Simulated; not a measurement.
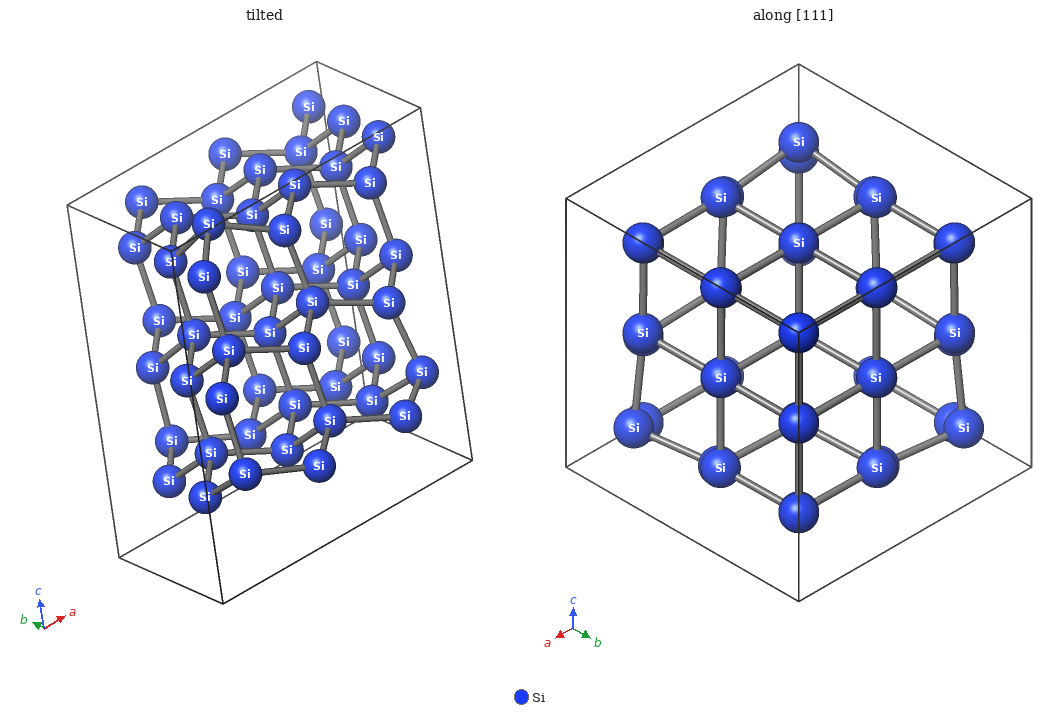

Ball-and-stick drawing of the structure, looking slightly off an axis and along [111]. Atoms at the boundary of the simulation cell (the box) are drawn once for each face, edge or corner they touch. Cell: a = 11.604 Å, b = 11.604 Å, c = 11.604 Å, α = 60.00°, β = 60.00°, γ = 60.00°.

- The element is silicon.
- Its lattice is face-centred cubic, its space group F-43m (No. 216).
- The cell holds 53 atoms.
- Taking every contact within bonding distance, one finds Si 3 to 4 (mean 3.9).
- The bonds build a three-dimensional framework.

The initial geometry was a structure listed in the Materials Project, repeated into a supercell with a point defect put in. The atoms were relaxed in a fixed cell with DFT PBE, scalar-relativistic, plane waves, PAW.

Time and hardware: the PBE relaxation behind this (53 atoms in its input) took 18 s of wall time on 8 threads of Intel Xeon 6975P-C (Granite Rapids), with a peak memory of 3.3 GiB. The host was shared with other jobs. The program was a development build.
